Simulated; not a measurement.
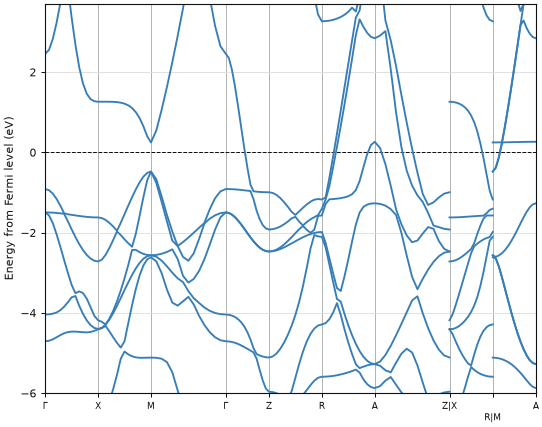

Band structure. Energies are counted from the Fermi level.

### Which of these calculations gave it?
A. YSi₂Os₂, space group I4/mmm (No. 139), 5 atoms in the cell; PBEsol
B. ZnPt, space group P4/mmm, 2 atoms in the cell; PBEsol
C. B₂Ru, space group Pmmn (No. 59), 6 atoms in the cell; PBEsol

B. A metal: 3 bands cross the Fermi level along this path. Bands cross the Fermi level on Γ–Z, R–A, A–Z, X–R and M–A, and not on Γ–X, X–M, M–Γ and Z–R. At M the nearest levels lie 0.48 eV below and 0.25 eV above the Fermi level. A primitive tetragonal lattice: the path Γ–X–M–Γ–Z–R–A–Z|X–R|M–A runs through the special points of its Brillouin zone.

DFT PBEsol, scalar-relativistic, plane waves, PAW, no spin polarisation, 14×14×12 k mesh, 420 eV cutoff, Gaussian smearing of 0.1 eV.

Spin-orbit coupling is left out, which matters for Pt.

Run times: 3 timed runs behind this (PBEsol single point; inputs of 2 to 6 atoms) needed 37 s to 2.2 min of wall time each, on 1 to 2 threads of various Arm Neoverse and Intel Xeon processors. The hosts were shared with other jobs. The program was a development build.
